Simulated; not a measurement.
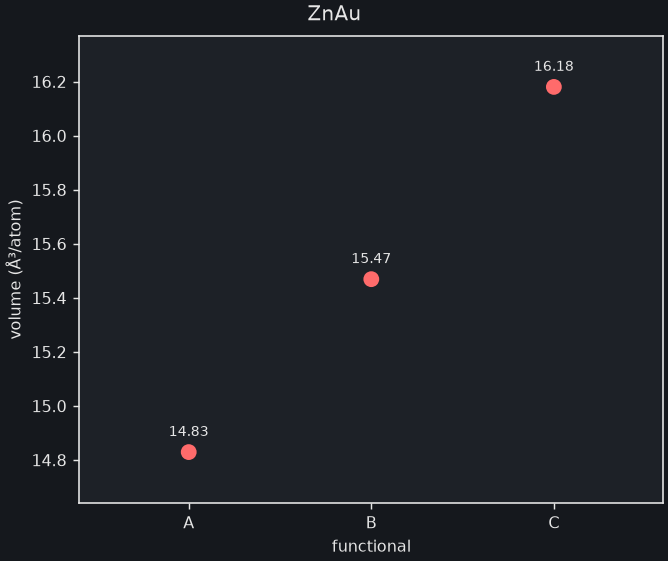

The figure shows the volume by functional for ZnAu, space group Pm-3m (No. 221). The labels are replaced by letters. In alphabetical order the cases are: LDA; PBE; PBE+D3(BJ).

Structure:
```cif
data_structure
_symmetry_space_group_name_H-M 'P 1'
_symmetry_Int_Tables_number 1
_cell_length_a 3.1470
_cell_length_b 3.1470
_cell_length_c 3.1470
_cell_angle_alpha 90.000
_cell_angle_beta 90.000
_cell_angle_gamma 90.000
_cell_volume 31.17
loop_
_atom_site_label
_atom_site_type_symbol
_atom_site_fract_x
_atom_site_fract_y
_atom_site_fract_z
_atom_site_occupancy
Zn1 Zn 0.50000 0.50000 0.50000 1
Au1 Au 0.00000 0.00000 0.00000 1
```

Calculation: volume and cell lengths of one structure relaxed by several density functionals; plane waves with PAW datasets, Γ-centred k mesh. All runs: no spin polarisation.

- occupations: Gaussian
- smearing width: 0.1 eV

The space group named is that of the starting cell.

### Which letter stands for which functional?

A: LDA (14.8 Å³/atom); B: PBE+D3(BJ) (15.5 Å³/atom); C: PBE (16.2 Å³/atom).

Wall time of the runs with 2 atoms in the input, where recorded: PBE+D3(BJ) cell relaxation, 19 s on one thread of Arm Neoverse V2; LDA cell relaxation, 22 s on one thread of Arm Neoverse V2; PBE cell relaxation, 25 s on one thread of Arm Neoverse V1. This isn't a like-for-like benchmark. The hosts were shared with other jobs. The program was a development build.
